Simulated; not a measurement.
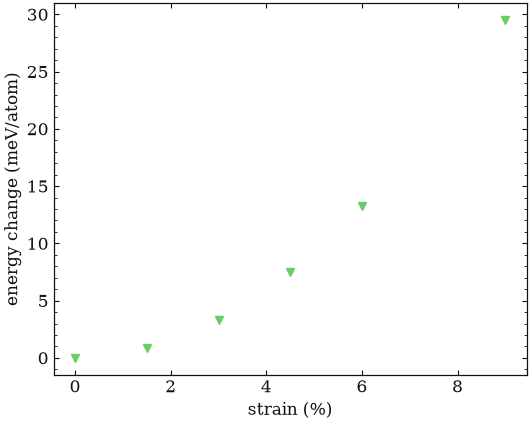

The plot gives the computed energy change against strain.

Method: energy, stress and cell of a relaxed crystal along a series of strains, atoms and what the cell freedom names relaxed within the symmetry; stress is positive in compression; plane waves with PAW datasets, Γ-centred k mesh; energies extrapolated to zero smearing. Level: PBE, no spin polarisation.

For which of these solids was it computed?
A. SnO, P4/nmm (No. 129), 19.0 Å³/atom, strain kind uniaxial a
B. AlN, P6_3mc (No. 186), 10.6 Å³/atom, strain kind shear ca
C. Mo, Im-3m (No. 229), 15.8 Å³/atom, strain kind isotropic
D. WSe₂, P6_3/mmc (No. 194), 23.9 Å³/atom, strain kind biaxial ab

Answer. B, AlN: energy change from 0.00 meV/atom to 29.49 meV/atom. The others give: SnO, energy change from 0.00 meV/atom to 3.61 meV/atom; Mo, energy change from 0 meV/atom to 504 meV/atom; WSe₂, energy change from 0.00 meV/atom to 26.94 meV/atom.

For Mo, limits of the calculation: far from the equilibrium volume.

For SnO, limits of the calculation: a crossing between the sampled k points may be missed.

For WSe₂, limits of the calculation: weakly bound, no dispersion correction.

Wall time of the runs: PBE single point (10 runs, 2 to 6 atoms), 1.8 to 15 s each; PBE relaxation (5 runs, 4 atoms), 22 to 24 s each; PBE cell relaxation (12 runs, 4 to 6 atoms), 72 s to 2.3 min each. They ran on one thread of various Arm Neoverse and Intel Xeon processors. Each time covers all that its run computed. The hosts were shared, so the times are rough. The program was a development build.
